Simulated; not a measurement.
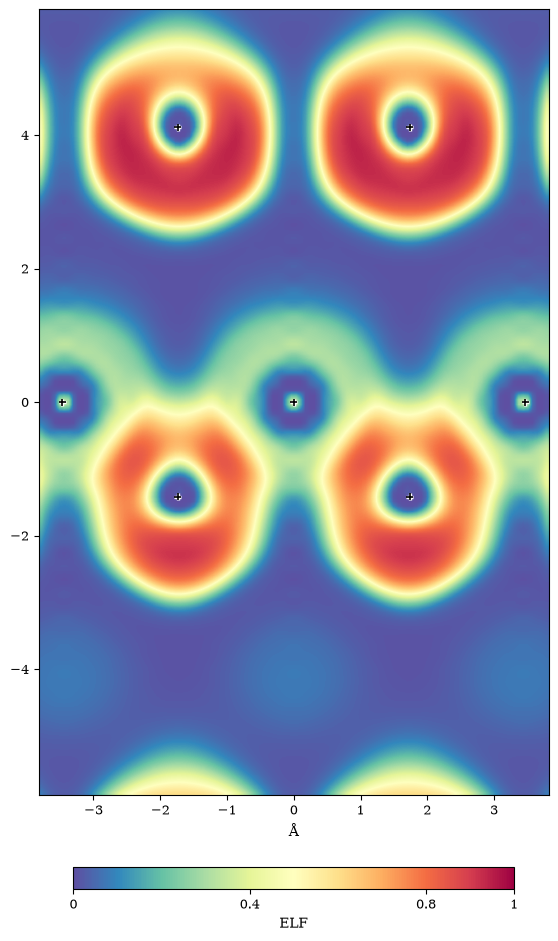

The ELF on a plane through atoms (crosses mark nuclei in the plane).

Method: DFT PBEsol, scalar-relativistic, plane waves, PAW.

Candidates:
A. GeS$_{2}$, a = 3.47 Å, b = 3.47 Å, c = 11.08 Å, α = 90.00°, β = 90.00°, γ = 90.00°. Space group P4₂/nmc; a cell that goes back to a database of computed crystals (as listed there, or changed since), not necessarily the ambient phase.
B. GaP, a = 5.06 Å, b = 5.06 Å, c = 5.06 Å, α = 90.00°, β = 90.00°, γ = 90.00°. Space group F-43m; computed pressure about 30 GPa in this cell.

Question: Which system is this?

Answer: Candidate A: GeS$_{2}$ on the (010) plane of the conventional cell, which holds Ge and S. Ge–S (2.24 Å): the ELF peaks at about 0.85 in the valence shell of S, 0.9 Å from its nucleus, and is about 0.75 at the midpoint.

Timing: of two timed runs behind this (PBEsol cell relaxation; inputs of 2 to 6 atoms), the shorter took 25 s of wall time and the longer 41 s, on 1 to 2 threads of Intel Xeon Platinum 8488C (Sapphire Rapids). The hosts were shared, and the program was a development build.
